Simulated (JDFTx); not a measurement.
Band-structure run, with input and output: NiH2O2

NiH2O2 (P-3m1, 5 atoms in the cell), computed with Kohn-Sham DFT of a periodic cell, PBEsol, PseudoDojo-SR-PBEsol-0.4.1-standard, spin-polarised (JDFTx 1.7.0 (patched build)).

The structure derives from an entry of the Crystallography Open Database.

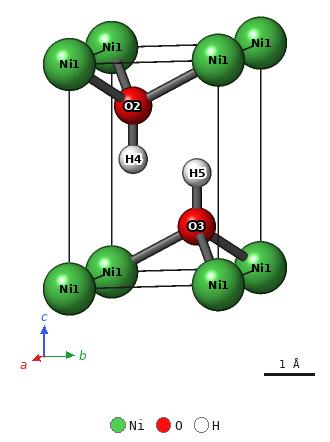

Fig. 1: The structure as given in the input (ball-and-stick view of the cell of the calculation, seen slightly off an axis; atoms are numbered from 1 in the order of the input).

Input file
```
lattice \
    5.9087956465    -2.9543978232     0.0000000000 \
    0.0000000000     5.1171671357     0.0000000000 \
    0.0000000000     0.0000000000     8.7040785300
coords-type Lattice
ion Ni     0.0000000000     0.0000000000     0.0000000000 1
ion O      0.6666666667     0.3333333333     0.7847000000 1
ion O      0.3333333333     0.6666666667     0.2153000000 1
ion H      0.6666666667     0.3333333333     0.5463000000 1
ion H      0.3333333333     0.6666666667     0.4537000000 1

ion-species pseudo/Ni.upf
ion-species pseudo/O.upf
ion-species pseudo/H.upf
elec-cutoff 49 392
elec-ex-corr gga-PBEsol
elec-smearing Fermi 0.0018374661
elec-n-bands 23
spintype z-spin
initial-magnetic-moments Ni 1
elec-initial-magnetization 1.99999 yes
electronic-minimize nIterations 30 energyDiffThreshold 1e-06
davidson-band-ratio 1.3
forces-output-coords Cartesian
include path.kpoints
symmetries none
fix-electron-density run.$VAR

dump-name bands.$VAR
dump End Ecomponents EigStats BandEigs Kpoints Forces
```

File path.kpoints
```
kpoint +0.0000000000 +0.0000000000 +0.0000000000 0.020000000000
kpoint +0.0833333333 +0.0000000000 +0.0000000000 0.020000000000
kpoint +0.1666666667 +0.0000000000 +0.0000000000 0.020000000000
kpoint +0.2500000000 +0.0000000000 +0.0000000000 0.020000000000
kpoint +0.3333333333 +0.0000000000 +0.0000000000 0.020000000000
kpoint +0.4166666667 +0.0000000000 +0.0000000000 0.020000000000
kpoint +0.5000000000 +0.0000000000 +0.0000000000 0.020000000000
kpoint +0.4444444444 +0.1111111111 +0.0000000000 0.020000000000
kpoint +0.3888888889 +0.2222222222 +0.0000000000 0.020000000000
kpoint +0.3333333333 +0.3333333333 +0.0000000000 0.020000000000
kpoint +0.2857142857 +0.2857142857 +0.0000000000 0.020000000000
kpoint +0.2380952381 +0.2380952381 +0.0000000000 0.020000000000
kpoint +0.1904761905 +0.1904761905 +0.0000000000 0.020000000000
kpoint +0.1428571429 +0.1428571429 +0.0000000000 0.020000000000
kpoint +0.0952380952 +0.0952380952 +0.0000000000 0.020000000000
kpoint +0.0476190476 +0.0476190476 +0.0000000000 0.020000000000
kpoint +0.0000000000 +0.0000000000 +0.0000000000 0.020000000000
kpoint +0.0000000000 +0.0000000000 +0.1666666667 0.020000000000
kpoint +0.0000000000 +0.0000000000 +0.3333333333 0.020000000000
kpoint +0.0000000000 +0.0000000000 +0.5000000000 0.020000000000
kpoint +0.0714285714 +0.0000000000 +0.5000000000 0.020000000000
kpoint +0.1428571429 +0.0000000000 +0.5000000000 0.020000000000
kpoint +0.2142857143 +0.0000000000 +0.5000000000 0.020000000000
kpoint +0.2857142857 +0.0000000000 +0.5000000000 0.020000000000
kpoint +0.3571428571 +0.0000000000 +0.5000000000 0.020000000000
kpoint +0.4285714286 +0.0000000000 +0.5000000000 0.020000000000
kpoint +0.5000000000 +0.0000000000 +0.5000000000 0.020000000000
kpoint +0.4583333333 +0.0833333333 +0.5000000000 0.020000000000
kpoint +0.4166666667 +0.1666666667 +0.5000000000 0.020000000000
kpoint +0.3750000000 +0.2500000000 +0.5000000000 0.020000000000
kpoint +0.3333333333 +0.3333333333 +0.5000000000 0.020000000000
kpoint +0.2962962963 +0.2962962963 +0.5000000000 0.020000000000
kpoint +0.2592592593 +0.2592592593 +0.5000000000 0.020000000000
kpoint +0.2222222222 +0.2222222222 +0.5000000000 0.020000000000
kpoint +0.1851851852 +0.1851851852 +0.5000000000 0.020000000000
kpoint +0.1481481481 +0.1481481481 +0.5000000000 0.020000000000
kpoint +0.1111111111 +0.1111111111 +0.5000000000 0.020000000000
kpoint +0.0740740741 +0.0740740741 +0.5000000000 0.020000000000
kpoint +0.0370370370 +0.0370370370 +0.5000000000 0.020000000000
kpoint +0.0000000000 +0.0000000000 +0.5000000000 0.020000000000
kpoint +0.5000000000 +0.0000000000 +0.5000000000 0.020000000000
kpoint +0.5000000000 +0.0000000000 +0.3750000000 0.020000000000
kpoint +0.5000000000 +0.0000000000 +0.2500000000 0.020000000000
kpoint +0.5000000000 +0.0000000000 +0.1250000000 0.020000000000
kpoint +0.5000000000 +0.0000000000 +0.0000000000 0.020000000000
kpoint +0.3333333333 +0.3333333333 +0.0000000000 0.020000000000
kpoint +0.3333333333 +0.3333333333 +0.1250000000 0.020000000000
kpoint +0.3333333333 +0.3333333333 +0.2500000000 0.020000000000
kpoint +0.3333333333 +0.3333333333 +0.3750000000 0.020000000000
kpoint +0.3333333333 +0.3333333333 +0.5000000000 0.020000000000
```

Run on 1 thread of Intel Xeon @ 2.50GHz (Skylake/Cascade Lake), 32 GiB of memory available, shared host.

Run as:
```bash
jdftx -c 1 -i bands.in -o bands.out
```

Output
```
*************** JDFTx 1.7.0 (patched build) ***************

Input parsed successfully to the following command list (including defaults):
[... the input with its defaults ...]

---------- Initializing the Grid ----------
R =
[       5.9088      -2.9544            0  ]
[            0      5.11717            0  ]
[            0            0      8.70408  ]
unit cell volume = 263.179
G =
[    1.06336   0.613932         -0  ]
[          0    1.22786          0  ]
[          0         -0   0.721867  ]
Minimum fftbox size, Smin = [  56  56  80  ]
Chosen fftbox size, S = [  56  56  80  ]

---------- Initializing tighter grid for wavefunction operations ----------
R =
[       5.9088      -2.9544            0  ]
[            0      5.11717            0  ]
[            0            0      8.70408  ]
unit cell volume = 263.179
G =
[    1.06336   0.613932         -0  ]
[          0    1.22786          0  ]
[          0         -0   0.721867  ]
Minimum fftbox size, Smin = [  40  40  56  ]
Chosen fftbox size, S = [  40  40  56  ]

---------- Exchange Correlation functional ----------
Initalized PBEsol GGA exchange.
Initalized PBEsol GGA correlation.

---------- Setting up pseudopotentials ----------
Width of ionic core gaussian charges (only for fluid interactions / plotting) set to 0

Reading pseudopotential file 'pseudo/Ni.upf':
  'Ni' pseudopotential, 'PBESOL' functional
  Generated using ONCVPSP code by D. R. Hamann
  18 valence electrons, 4 orbitals, 6 projectors, 1001 radial grid points, with lMax = 2
    3S    l: 0   occupation:  2.0   eigenvalue: -4.070998
    3P    l: 1   occupation:  6.0   eigenvalue: -2.618562
    3D    l: 2   occupation:  8.0   eigenvalue: -0.327098
    4S    l: 0   occupation:  2.0   eigenvalue: -0.208097
  Core radius for overlap checks: 1.60 bohrs.

Reading pseudopotential file 'pseudo/O.upf':
  'O' pseudopotential, 'PBESOL' functional
  Generated using ONCVPSP code by D. R. Hamann
  6 valence electrons, 2 orbitals, 5 projectors, 936 radial grid points, with lMax = 2
    2S    l: 0   occupation:  2.0   eigenvalue: -0.874950
    2P    l: 1   occupation:  4.0   eigenvalue: -0.329796
  Core radius for overlap checks: 1.39 bohrs.

Reading pseudopotential file 'pseudo/H.upf':
  'H' pseudopotential, 'PBESOL' functional
  Generated using ONCVPSP code by D. R. Hamann
  1 valence electrons, 1 orbitals, 3 projectors, 1001 radial grid points, with lMax = 1
    1S    l: 0   occupation:  1.0   eigenvalue: -0.232696
  Core radius for overlap checks: 0.96 bohrs.

Initialized 3 species with 5 total atoms.

Folded 50 k-points by 1x1x1 to 50 k-points.

---------- Setting up k-points, bands, fillings ----------
No reducable k-points.
Computing the number of bands and number of electrons
Calculating initial fillings.
nElectrons:  32.000000   nBands: 23   nStates: 100

----- Setting up reduced wavefunction bases (one per k-point) -----
average nbasis = 4311.000 , ideal nbasis = 4311.610

---------- Setting up ewald sum ----------
Optimum gaussian width for ewald sums = 1.955084 bohr.
Real space sum over 1089 unit cells with max indices [  5  5  4  ]
Reciprocal space sum over 2873 terms with max indices [  6  6  8  ]

---------- Allocating electronic variables ----------
Reading n_up from file 'run.n_up' ... done
Reading n_dn from file 'run.n_dn' ... done
Initializing wave functions:  linear combination of atomic orbitals
Note: number of bands (23) exceeds available atomic orbitals (20)

----------- Band structure minimization -------------
Minimization will be done independently for each quantum number.

---- Minimization of quantum number:     0  [ +0.0000000 +0.0000000 +0.0000000 ]  0.020000000  spin +1 ----
BandDavidson: Iter:   0  Eband: -0.082818945949133
BandDavidson: Iter:   1  Eband: -0.097077236109543  dEband: -1.425829e-02
BandDavidson: Iter:   2  Eband: -0.100594674186579  dEband: -3.517438e-03
BandDavidson: Iter:   3  Eband: -0.101328064446059  dEband: -7.333903e-04
[... 1161 lines of inner loops ...]
BandDavidson: Iter:   7  Eband: -0.094642273774926  dEband: -1.227302e-06
BandDavidson: Iter:   8  Eband: -0.094642594455582  dEband: -3.206807e-07
BandDavidson: Converged (dEband<1.000000e-06)
	FillingsUpdate:  mu: +0.299271431  nElectrons: 32.000000  magneticMoment: [ Abs: 2.03733  Tot: +1.99999 ]

Dumping 'bands.eigStats' ...
	eMin: -3.530690 at state 19 ( [ +0.000000 +0.000000 +0.500000 ] spin 1 )
	HOMO: +0.280373 at state 19 ( [ +0.000000 +0.000000 +0.500000 ] spin 1 )
	mu  : +0.299271
	LUMO: +0.316053 at state 73 ( [ +0.285714 +0.000000 +0.500000 ] spin -1 )
	eMax: +0.842279 at state 64 ( [ +0.095238 +0.095238 +0.000000 ] spin -1 )
	HOMO-LUMO gap: +0.035679
	Optical gap  : +0.047109 at state 16 ( [ +0.000000 +0.000000 +0.000000 ] spin 1 )
Done!
```

Key numbers

| quantity | value |
| --- | --- |
| outcome | converged |
| space group (tolerance 0.01 Å) | P-3m1 (164) |
| electrons treated | 32 |
| gap on the band path | 0.97 eV |
| wall time | 2.7 min |
| peak memory | 0.26 GiB |

Points of doubt noted for this run: coarse mesh.
